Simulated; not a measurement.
The structure in question:

```
Hf S
1.0
     3.65141    0.00000    0.00000
     0.00000    6.85734    0.00000
     0.00000    0.00000   21.32443
Hf S
3 4
Direct
  0.50000 0.00000 0.35171
  0.00000 0.00000 0.50000
  0.50000 0.00000 0.64829
  0.00000 0.78901 0.40114
  0.50000 0.21099 0.45057
  0.50000 0.78901 0.54943
  0.00000 0.21099 0.59886
```

What would you see if this were drawn?

Chemical formula Hf$_{3}$S$_{4}$. Counting shared atoms by their share gives 3 Hf, 4 S, or 7 atoms. The coordination shell of S holds three Hf in a trigonal pyramidal arrangement at 2.56 Å. Hf takes two kinds of site: two a cell with three S in a trigonal pyramidal arrangement at 2.56 Å; one a cell with six S in an octahedral arrangement at 2.56 Å. Some metal-metal contacts may not be counted. The bonds build Hf3S4 chains along [100].

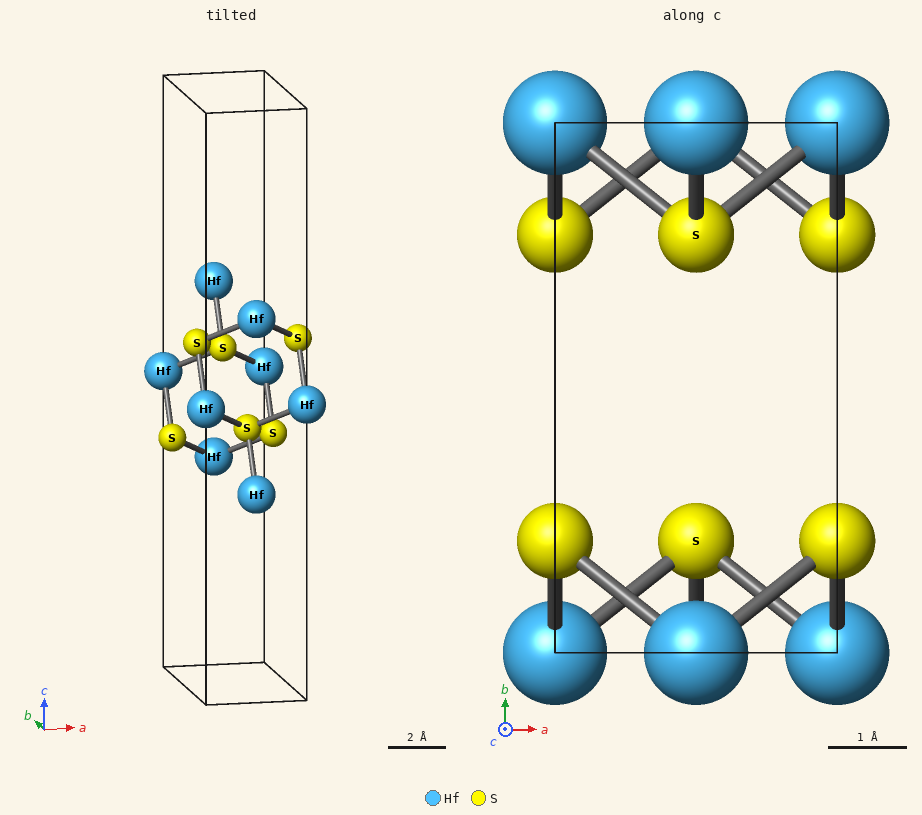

Crystal structure, ball-and-stick style, seen slightly off an axis and along the c axis. The outline marks the simulation cell. Colours: hafnium blue, sulfur yellow.

Origin of the cell: a structure based on an entry of the Materials Project, from which, or from its relaxed cell, a slab was cut. Earlier steps of the study, as a rule a relaxation of our own, may have changed the cell and positions, so they can lie some per cent off the listed ones. An electronic-structure calculation with the program was run on it.

At this level of theory the run's own cell isn't at rest (forces up to 2.0 eV/Å), so its distances can differ from those at equilibrium, the more so the softer the solid.

Run time: the PBE single point behind this (7 atoms in its input) took 54 s of wall time on one thread of Intel Xeon at 2.7 GHz, with a peak memory of 0.75 GiB. Command: `dft run input.yaml --threads 1 --pin off --max-ram 2560MiB --backend cpu --events-out ev --progress --plain --runs-dir out`. The host was shared with other jobs. The program was a development build.
